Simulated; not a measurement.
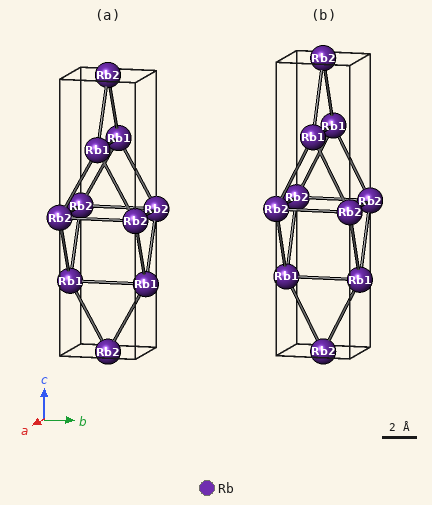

Left: a symmetric starting cell of Rb. Right: the same structure after one change, at the same scale. Style: ball-and-stick. Shown: the conventional cell (2 times the calculation's cell), slightly off an axis. Lengths and directions refer to the drawn axes.

These are results of an electronic-structure code, DFT PBE, scalar-relativistic, plane waves, PAW, not measurements. Settings: plane-wave cutoff 420 eV; k-point mesh 12 × 12 × 12; occupations gaussian; smearing width 0.1 eV; no spin polarisation.

Question: What distinguishes the right structure from the left one?

Answer: The cell is strained by +6.0 % along c and −3.0 % across it (volume −0.2 %), the atoms keeping their fractional coordinates. No relaxation follows. The starting cell wasn't computed here and needn't be at equilibrium, so the pressure needn't be due to the change alone.

Question: And its effect?

Answer: Near-neighbour distances before and after: Rb–Rb 4.866 → 5.058 Å, Rb–Rb 4.758 → 4.616 Å. The space group stays I4_1/amd (No. 141). The pressure is 0.0 GPa (not all of it need come from the change, since the unchanged cell can be under pressure at this level too). The principal stresses (compression positive) are −0.2 GPa along c and 0.1 GPa across it. All forces vanish by symmetry.

Time and hardware: the PBE single point behind this (2 atoms in its input) took 16 s of wall time on one thread (processor not recorded). The command was `dft run input.yaml --threads 1 --pin off --max-ram 1331MiB --backend cpu --events-out ev --progress --plain --runs-dir out`. The program was a development build.
